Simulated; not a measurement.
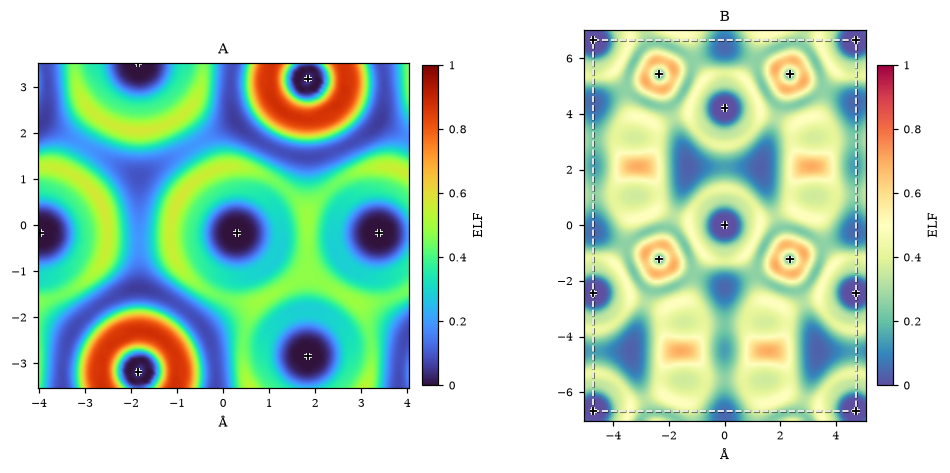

The electron localisation function of 2 systems, each on a plane through atoms (crosses mark nuclei in the plane).

Theory: DFT PBE, scalar-relativistic, plane waves, PAW.

System 1: BaSn$_{3}$, the (001) plane of the conventional cell. Space group P6₃/mmc.

```yaml
crystal:
  lattice:
    - [7.35622, 0.00000, 0.00000]
    - [-3.67811, 6.37067, 0.00000]
    - [0.00000, 0.00000, 5.56829]
  atoms:
    - { symbol: Ba, position: [0.33333, 0.66667, 0.25000] }
    - { symbol: Ba, position: [0.66667, 0.33333, 0.75000] }
    - { symbol: Sn, position: [0.72000, 0.86000, 0.75000] }
    - { symbol: Sn, position: [0.86000, 0.72000, 0.25000] }
    - { symbol: Sn, position: [0.14000, 0.86000, 0.75000] }
    - { symbol: Sn, position: [0.28000, 0.14000, 0.25000] }
    - { symbol: Sn, position: [0.14000, 0.28000, 0.75000] }
    - { symbol: Sn, position: [0.86000, 0.14000, 0.25000] }
```

System 2: BaSb$_{12}$Ru$_{4}$, the (101̄) plane of the conventional cell. Space group Im-3; a structure from a database of computed crystals, not necessarily the ambient phase; computed without spin polarisation.

```cif
data_structure
_symmetry_space_group_name_H-M 'P 1'
_symmetry_Int_Tables_number 1
_cell_length_a 9.4344
_cell_length_b 9.4344
_cell_length_c 9.4344
_cell_angle_alpha 90.000
_cell_angle_beta 90.000
_cell_angle_gamma 90.000
_cell_volume 839.74
loop_
_atom_site_label
_atom_site_type_symbol
_atom_site_fract_x
_atom_site_fract_y
_atom_site_fract_z
_atom_site_occupancy
Ba1 Ba 0.00000 0.00000 0.00000 1
Ba2 Ba 0.50000 0.50000 0.50000 1
Sb1 Sb 0.65629 0.16018 0.00000 1
Sb2 Sb 0.15629 0.66018 0.50000 1
Sb3 Sb 0.34371 0.16018 0.00000 1
Sb4 Sb 0.84371 0.66018 0.50000 1
Sb5 Sb 0.00000 0.65629 0.16018 1
Sb6 Sb 0.50000 0.15629 0.66018 1
Sb7 Sb 0.33982 0.50000 0.15629 1
Sb8 Sb 0.83982 0.00000 0.65629 1
Sb9 Sb 0.50000 0.15629 0.33982 1
Sb10 Sb 0.00000 0.65629 0.83982 1
Sb11 Sb 0.83982 0.00000 0.34371 1
Sb12 Sb 0.33982 0.50000 0.84371 1
Sb13 Sb 0.00000 0.34371 0.16018 1
Sb14 Sb 0.50000 0.84371 0.66018 1
Sb15 Sb 0.16018 0.00000 0.34371 1
Sb16 Sb 0.66018 0.50000 0.84371 1
Sb17 Sb 0.16018 0.00000 0.65629 1
Sb18 Sb 0.66018 0.50000 0.15629 1
Sb19 Sb 0.00000 0.34371 0.83982 1
Sb20 Sb 0.50000 0.84371 0.33982 1
Sb21 Sb 0.15629 0.33982 0.50000 1
Sb22 Sb 0.65629 0.83982 0.00000 1
Sb23 Sb 0.34371 0.83982 0.00000 1
Sb24 Sb 0.84371 0.33982 0.50000 1
Ru1 Ru 0.25000 0.25000 0.75000 1
Ru2 Ru 0.75000 0.75000 0.25000 1
Ru3 Ru 0.75000 0.25000 0.25000 1
Ru4 Ru 0.25000 0.75000 0.75000 1
Ru5 Ru 0.25000 0.75000 0.25000 1
Ru6 Ru 0.75000 0.25000 0.75000 1
Ru7 Ru 0.25000 0.25000 0.25000 1
Ru8 Ru 0.75000 0.75000 0.75000 1
```

Q: Which map belongs to which system?

A: Panel A is system 1, BaSn$_{3}$: the plane holds Ba and Sn. Sn–Sn (3.09 Å): the ELF is about 0.50 at the midpoint. Panel B is system 2, BaSb$_{12}$Ru$_{4}$: the plane holds Sb and Ru. Sb–Ru (2.66 Å): the ELF is about 0.45 at the midpoint.

Cost: of two timed runs behind this (PBE cell relaxation; inputs of 8 to 17 atoms), the shorter took 39 s of wall time and the longer 80 s, on 4 to 8 threads of AMD EPYC 7R13 (Zen 3) or Arm Neoverse V1. Launch command of the longer: `dft run input.yaml --threads 8 --pin off --max-ram 22528MiB --backend cpu --events-out ev --progress --plain --runs-dir out`. The hosts were shared, and the program was a development build.
